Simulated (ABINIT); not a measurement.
Hubbard response calculation, with input and output: CoO (part 2 of 4)

Continued. System: CoO (4 atoms in the cell). Method: Kohn-Sham DFT of a periodic cell, LDA, DFT+U, JTH PAW LDA v2.0, spin-polarised (ABINIT 10.8.3); cutoff 598.65 eV, 5×5×2 k-mesh, fermi-dirac of 0.05 eV, collinear spins. The structure derives from a Materials Project entry.

Geometry of the input (Å; fractional positions):
```
3.1976  0.0000  0.0000
-1.5988  2.7692  0.0000
0.0000  0.0000  5.2287
Co 0.3333  0.6667  0.5034
Co 0.0000  0.0000  0.0035
O  0.3333  0.6667  0.8716
O  0.0000  0.0000  0.3716
```

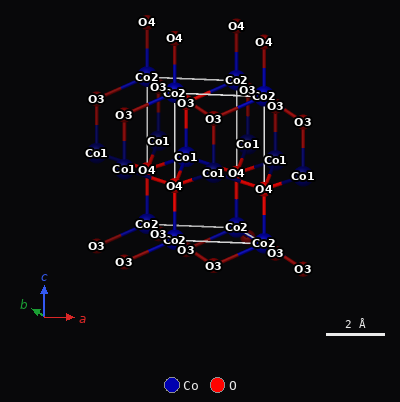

Fig. 1: The input geometry (ball-and-stick view of the cell of the calculation, seen slightly off an axis; neighbours outside the cell are drawn fainter; atoms are numbered from 1 in the order of the input). An atom can appear more than once, as a periodic image.

Output, continued
```
     iter   Etot(hartree)      deltaE(h)  residm     nres2   difmagsph maxmagsph
 ETOT  1  -325.08698227181    -3.251E+02 3.806E-05 6.519E-03 2.623E+00 2.623E+00
 ETOT  2  -325.08697494157     7.330E-06 1.269E-05 3.668E-03 5.676E-03 2.619E+00
 ETOT  3  -325.08697014158     4.800E-06 9.303E-06 2.691E-04 2.455E-03 2.621E+00
 ETOT  4  -325.08697044899    -3.074E-07 7.476E-06 3.077E-04 4.518E-04 2.621E+00
 ETOT  5  -325.08697019987     2.491E-07 2.399E-06 1.097E-04 2.874E-04 2.621E+00
 ETOT  6  -325.08697019280     7.076E-09 4.848E-06 1.495E-05 1.798E-04 2.620E+00
 ETOT  7  -325.08697020488    -1.208E-08 2.003E-06 3.575E-06 1.792E-04 2.620E+00
 ETOT  8  -325.08697021885    -1.397E-08 5.031E-06 3.502E-06 5.865E-05 2.620E+00
 ETOT  9  -325.08697023591    -1.706E-08 1.301E-06 3.514E-06 1.178E-04 2.620E+00
 ETOT 10  -325.08697023236     3.547E-09 4.034E-06 5.606E-07 5.705E-05 2.620E+00
 ETOT 11  -325.08697023420    -1.843E-09 9.525E-07 5.622E-07 1.256E-05 2.620E+00
 ETOT 12  -325.08697023489    -6.866E-10 3.362E-06 5.021E-07 3.953E-06 2.620E+00
 ETOT 13  -325.08697023549    -6.024E-10 9.186E-07 1.529E-07 2.043E-05 2.620E+00
 ETOT 14  -325.08697023541     8.635E-11 2.708E-06 3.401E-08 7.870E-06 2.620E+00
 ETOT 15  -325.08697023548    -6.827E-11 9.054E-07 9.053E-09 5.232E-06 2.620E+00
 ETOT 16  -325.08697023549    -1.245E-11 2.121E-06 6.017E-09 1.893E-06 2.620E+00
 ETOT 17  -325.08697023556    -6.753E-11 8.798E-07 3.941E-09 1.757E-07 2.620E+00
 ETOT 18  -325.08697023556    -9.209E-12 1.691E-06 6.636E-10 1.362E-06 2.620E+00

 At SCF step   18       nres2   =  6.64E-10 < tolvrs=  1.00E-09 =>converged.

 Cartesian components of stress tensor (hartree/bohr^3)
  sigma(1 1)=  1.60600818E-04  sigma(3 2)= -9.71218840E-11
  sigma(2 2)=  1.60601168E-04  sigma(3 1)= -3.33026186E-11
  sigma(3 3)=  8.98587081E-05  sigma(2 1)= -2.04891871E-10

--- !ResultsGS
iteration_state: {dtset: 1, }
comment   : Summary of ground state results
lattice_vectors:
- [  6.0426747,   0.0000000,   0.0000000, ]
- [ -3.0213374,   5.2331098,   0.0000000, ]
- [  0.0000000,   0.0000000,   9.8808293, ]
lattice_lengths: [   6.04267,    6.04267,    9.88083, ]
lattice_angles: [ 90.000,  90.000, 120.000, ] # degrees, (23, 13, 12)
lattice_volume:   3.1245139E+02
convergence: {deltae: -9.209E-12, res2:  6.636E-10, residm:  1.691E-06, diffor: null, }
etotal    :  -3.25086970E+02
entropy   :   0.00000000E+00
fermie    :   2.82473072E-01
cartesian_stress_tensor: # hartree/bohr^3
- [  1.60600818E-04,  -2.04891871E-10,  -3.33026186E-11, ]
- [ -2.04891871E-10,   1.60601168E-04,  -9.71218840E-11, ]
- [ -3.33026186E-11,  -9.71218840E-11,   8.98587081E-05, ]
pressure_GPa:  -4.0313E+00
xred      :
- [  3.3333E-01,   6.6667E-01,   5.0336E-01, Co]
- [  0.0000E+00,   0.0000E+00,   3.4741E-03, Co]
- [  3.3333E-01,   6.6667E-01,   8.7156E-01,  O]
- [  0.0000E+00,   0.0000E+00,   3.7161E-01,  O]
cartesian_forces: # hartree/bohr
- [ -1.17451051E-08,  -6.13576218E-09,  -8.54950830E-03, ]
- [  7.76613467E-09,   2.72887374E-09,  -8.36551306E-03, ]
- [ -1.45666581E-08,  -1.46100267E-08,   8.44340814E-03, ]
- [  1.85456286E-08,   1.80169151E-08,   8.47161322E-03, ]
force_length_stats: {min:   8.36551306E-03, max:   8.54950830E-03, mean:   8.45751068E-03, }
...

 Integrated electronic and magnetization densities in atomic spheres:
 ------------------------------------------------------------------------------------------------------------
 Radius=ratsph(iatom), smearing ratsm=  0.0000. Diff(up-dn)=approximate z local magnetic moment.
    Atom    Radius    up_density   dn_density  Total(up+dn)  Diff(up-dn)
    1 Co   2.10903     8.996450     6.380775     15.377225     2.615675
    2 Co   2.10903     8.996585     6.376267     15.372852     2.620317
    3  O   1.41465     2.377596     2.160008      4.537604     0.217588
    4  O   1.41465     2.380555     2.161575      4.542130     0.218980
 ------------------------------------------------------------------------------------------------------------
  Sum:                22.751185    17.078626     39.829811     5.672559
 Total magnetization (from the atomic spheres):                5.672559
 Total magnetization (exact up - dn):                          6.000004

 ---------- DFT+U DATA ---------------------------------------------------

 ====== For Atom     1, occupations for correlated orbitals. lpawu =   2

 Atom   1. Occ. for lpawu and for spin  1 =   4.17653
 Atom   1. Occ. for lpawu and for spin  2 =   1.88601
 => On atom   1,  local Mag. for lpawu is       -2.290513

 == Occupation matrix for correlated orbitals:

 Occupation matrix for spin  1
     0.83519    0.00000   -0.00000   -0.00101    0.00000
     0.00000    0.83524   -0.00000   -0.00000   -0.00101
    -0.00000   -0.00000    0.83567   -0.00000   -0.00000
    -0.00101   -0.00000   -0.00000    0.83524   -0.00000
     0.00000   -0.00101   -0.00000   -0.00000    0.83519

 Occupation matrix for spin  2
     0.34006   -0.00000    0.00000    0.33203   -0.00000
    -0.00000    0.55165    0.00000    0.00000    0.33203
     0.00000    0.00000    0.10258    0.00000    0.00000
     0.33203    0.00000    0.00000    0.55165    0.00000
    -0.00000    0.33203    0.00000    0.00000    0.34006

 ====== For Atom     2, occupations for correlated orbitals. lpawu =   2

 Atom   2. Occ. for lpawu and for spin  1 =   4.17445
 Atom   2. Occ. for lpawu and for spin  2 =   1.87988
 => On atom   2,  local Mag. for lpawu is       -2.294567

 == Occupation matrix for correlated orbitals:

 Occupation matrix for spin  1
     0.83475   -0.00000   -0.00000    0.00099    0.00000
    -0.00000    0.83485   -0.00000   -0.00000    0.00099
    -0.00000   -0.00000    0.83524    0.00000    0.00000
     0.00099   -0.00000    0.00000    0.83485    0.00000
     0.00000    0.00099    0.00000    0.00000    0.83475

 Occupation matrix for spin  2
     0.33919    0.00000    0.00000   -0.33217   -0.00000
     0.00000    0.55027    0.00000    0.00000   -0.33217
     0.00000    0.00000    0.10096   -0.00000   -0.00000
    -0.33217    0.00000   -0.00000    0.55027   -0.00000
    -0.00000   -0.33217   -0.00000   -0.00000    0.33919

 ---------- calculate U, (J) start ----------

 All pawujat  ok and equal to   1
 macro_uj=1 and nspden=2: standard determination of Hubbard U-parameter

*********************************************************************
************************  Linear Response U  ************************

 Info printed for perturbed atom:    1

  Perturbations           Occupations
 --------------- -----------------------------
    alpha [eV]     Unscreened      Screened
 --------------- -----------------------------
   0.0000000000   6.0548545698   6.0548545698
  -0.1000000000   6.0612678846   6.0625393688

                    Scalar response functions:
                    Chi0 [eV^-1]:     -0.14252
                    Chi [eV^-1]:      -0.07685

 The scalar U from the two-point regression scheme is   5.99605 eV.
*********************************************************************
*********************************************************************
Note: For more reliable linear regressions of the response
matrices, it is advised that you have more than two points.
See the LRUJ protocol for more information.

 URES      ii    nat       r_max    U(J)[eV]   U_ASA[eV]   U_inf[eV]
 URES       1      2     6.04720     3.53828     2.34245     1.88455
 URES       2     16    11.96970     5.62259     3.72233     2.99469
 URES       3     54    17.82910     5.88505     3.89608     3.13448
 URES       4    128    23.93940     5.94921     3.93856     3.16865
 URES       5    250    29.77030     5.97207     3.95369     3.18083

 ---------- calculate U, (J) end --------------

================================================================================

 ----iterations are completed or convergence reached----

 Mean square residual over all n,k,spin=   61.816E-10; max=  16.911E-07
 reduced coordinates (array xred) for    4 atoms
       0.333333333333      0.666666666667      0.503362410000
       0.000000000000      0.000000000000      0.003474140000
       0.333333333333      0.666666666667      0.871555600000
       0.000000000000      0.000000000000      0.371608850000
 rms dE/dt=  4.8254E-02; max dE/dt=  8.3272E-02; dE/dt below (all hartree)
    1       0.000000064154      0.000000001435      0.083272116484
    2      -0.000000053746      0.000000013995      0.081454090951
    3       0.000000081204      0.000000037257     -0.084631990886
    4      -0.000000118883     -0.000000033440     -0.084910680496

 cartesian coordinates (angstrom) at end:
    1     -0.00000000003333     1.84616163080000     2.63193592081600
    2      0.00000000000000     0.00000000000000     0.01816526955190
    3     -0.00000000003333     1.84616163080000     4.55711122852488
    4      0.00000000000000     0.00000000000000     1.94303480231693

 cartesian forces (hartree/bohr) at end:
    1     -0.00000001174511    -0.00000000613576    -0.00854950829851
    2      0.00000000776613     0.00000000272887    -0.00836551306193
    3     -0.00000001456666    -0.00000001461003     0.00844340813882
    4      0.00000001854563     0.00000001801692     0.00847161322161
 frms,max,avg= 4.8830939E-03 8.5495083E-03   1.128E-09 -2.681E-10  1.219E-04 h/b

 cartesian forces (eV/Angstrom) at end:
    1     -0.00000060395759    -0.00000031551358    -0.43963339291338
    2      0.00000039935070     0.00000014032433    -0.43017197743616
    3     -0.00000074904768    -0.00000075127778     0.43417750333898
    4      0.00000095365456     0.00000092646703     0.43562786701057
 frms,max,avg= 2.5109878E-01 4.3963339E-01   5.802E-08 -1.378E-08  6.266E-03 e/A
 length scales=  1.889726125908  1.889726125908  1.889726125908 bohr
              =  1.000000000000  1.000000000000  1.000000000000 angstroms
 Fermi (or HOMO) energy (hartree) =   0.28247   Average Vxc (hartree)=  -0.41150
 Magnetization (Bohr magneton)=  6.00000226E+00
 Total spin up =  2.60000011E+01   Total spin down =  1.99999989E+01
 Eigenvalues (hartree) for nkpt=  26  k points, SPIN UP:
 kpt#   1, nband= 29, wtk=  0.02000, kpt=  0.0000  0.0000  0.0000 (reduced coord)
  -3.24125   -3.23854   -1.90796   -1.90554   -1.90554   -1.90515   -1.90292   -1.90292
  -0.42938   -0.40427    0.02885    0.03758    0.04364    0.04364    0.05895    0.05895
   0.14501    0.15245    0.15245    0.16114    0.16114    0.24217    0.24217    0.27205
   0.27559    0.27559    0.28780    0.47731    0.54082
      occupation numbers for kpt#   1
   1.00000    1.00000    1.00000    1.00000    1.00000    1.00000    1.00000    1.00000
   1.00000    1.00000    1.00000    1.00000    1.00000    1.00000    1.00000    1.00000
   1.00000    1.00000    1.00000    1.00000    1.00000    1.00000    1.00000    0.99658
   0.97697    0.97697    0.05230    0.00000    0.00000
 prteigrs : prtvol=0 or 1, do not print more k-points.

 Eigenvalues (hartree) for nkpt=  26  k points, SPIN DOWN:
 kpt#   1, nband= 29, wtk=  0.02000, kpt=  0.0000  0.0000  0.0000 (reduced coord)
  -3.13137   -3.12895   -1.80043   -1.79935   -1.79935   -1.79787   -1.79698   -1.79698
  -0.41289   -0.38573    0.04868    0.11858    0.12432    0.12432    0.12485    0.12485
   0.22252    0.22252    0.25253    0.25253    0.30772    0.33084    0.37706    0.37706
   0.41106    0.41840    0.41840    0.50051    0.57697
      occupation numbers for kpt#   1
   1.00000    1.00000    1.00000    1.00000    1.00000    1.00000    1.00000    1.00000
   1.00000    1.00000    1.00000    1.00000    1.00000    1.00000    1.00000    1.00000
   1.00000    1.00000    1.00000    1.00000    0.00000    0.00000    0.00000    0.00000
   0.00000    0.00000    0.00000    0.00000    0.00000
 prteigrs : prtvol=0 or 1, do not print more k-points.

--- !EnergyTerms
iteration_state     : {dtset: 1, }
comment             : Components of total free energy in Hartree
kinetic             :  3.84955193020514E+01
hartree             :  9.90461816390455E+01
xc                  : -1.18644515644207E+01
Ewald energy        : -1.93239577996472E+02
psp_core            :  5.63688081265156E+00
local_psp           : -3.16124510260398E+02
PAW spherical_terms :  5.29852899586677E+01
internal            : -3.25064668108874E+02
'-kT*entropy'       : -1.74131452989582E-05
total_energy        : -3.25064685522020E+02
total_energy_eV     : -8.84546071266803E+03
...

--- !EnergyTermsDC
iteration_state     : {dtset: 1, }
comment             : '"Double-counting" decomposition of free energy'
band_energy         : -3.27882755961033E+01
Ewald energy        : -1.93239577996472E+02
psp_core            :  5.63688081265156E+00
xc_dc               : -9.53750442067810E+01
PAW spherical_terms : -9.32093583571411E+00
internal            : -3.25086952822419E+02
'-kT*entropy'       : -1.74131452989582E-05
total_energy_dc     : -3.25086970235564E+02
total_energy_dc_eV  : -8.84606711061567E+03
...

--- !EnergyTermsWithPAWCore
iteration_state     : {dtset: 1, }
comment             : 'Components of total free energy, including PAW core contributions'
Total energy        : -2.93157016364197E+03
Total energy DC     : -2.93159244835551E+03
Total energy (eV)   : -7.97720880300553E+04
Total energy DC (eV): -7.97726944280029E+04
...

 Cartesian components of stress tensor (hartree/bohr^3)
  sigma(1 1)=  1.60600818E-04  sigma(3 2)= -9.71218840E-11
  sigma(2 2)=  1.60601168E-04  sigma(3 1)= -3.33026186E-11
  sigma(3 3)=  8.98587081E-05  sigma(2 1)= -2.04891871E-10

-Cartesian components of stress tensor (GPa)         [Pressure= -4.0313E+00 GPa]
- sigma(1 1)=  4.72503919E+00  sigma(3 2)= -2.85742448E-06
- sigma(2 2)=  4.72504949E+00  sigma(3 1)= -9.79796868E-07
- sigma(3 3)=  2.64373447E+00  sigma(2 1)= -6.02812697E-06

================================================================================
== DATASET  2 ==================================================================

--- !DatasetInfo
iteration_state: {dtset: 2, }
dimensions: {natom: 4, nkpt: 26, mband: 29, nsppol: 2, nspinor: 1, nspden: 2, mpw: 1548, }
cutoff_energies: {ecut:  22.0, pawecutdg:  44.0, }
electrons: {nelect:   4.60000000E+01, charge:   0.00000000E+00, occopt:   3.00000000E+00, tsmear:   1.83747000E-03, }
meta: {optdriver: 0, ionmov: 0, optcell: 0, iscf: 17, paral_kgb: 0, }
...

 Exchange-correlation functional for the present dataset will be:
  LDA: Perdew-Wang 92 LSD fit to Ceperley-Alder data - ixc=7
  J.P.Perdew and Y.Wang, PRB 45, 13244 (1992)

 Real(R)+Recip(G) space primitive vectors, cartesian coordinates (Bohr,Bohr^-1):
 R(1)=  6.0426747  0.0000000  0.0000000  G(1)=  0.1654896  0.0955455  0.0000000
 R(2)= -3.0213374  5.2331098  0.0000000  G(2)=  0.0000000  0.1910910  0.0000000
 R(3)=  0.0000000  0.0000000  9.8808293  G(3)=  0.0000000  0.0000000  0.1012061
 Unit cell volume ucvol=  3.1245139E+02 bohr^3
 Angles (23,13,12)=  9.00000000E+01  9.00000000E+01  1.20000000E+02 degrees

 Coarse grid specifications (used for wave-functions):

 getcut: wavevector=  0.0000  0.0000  0.0000  ngfft=  27  27  45
         ecut(hartree)=     22.000   => boxcut(ratio)=   2.03984

 Fine grid specifications (used for densities):

 getcut: wavevector=  0.0000  0.0000  0.0000  ngfft=  40  40  60
         ecut(hartree)=     44.000   => boxcut(ratio)=   2.03360
--------------------------------------------------------------------------------

-inwffil : will read wavefunctions from disk file runi_DS2_WFK

 ******************************************
 DFT+U Method used: FLL
 ******************************************
```

Cost: the ABINIT run behind this (4 atoms in its input) needed 10 min on one thread of Arm Neoverse V2. The host was shared with other jobs, which can slow a run.
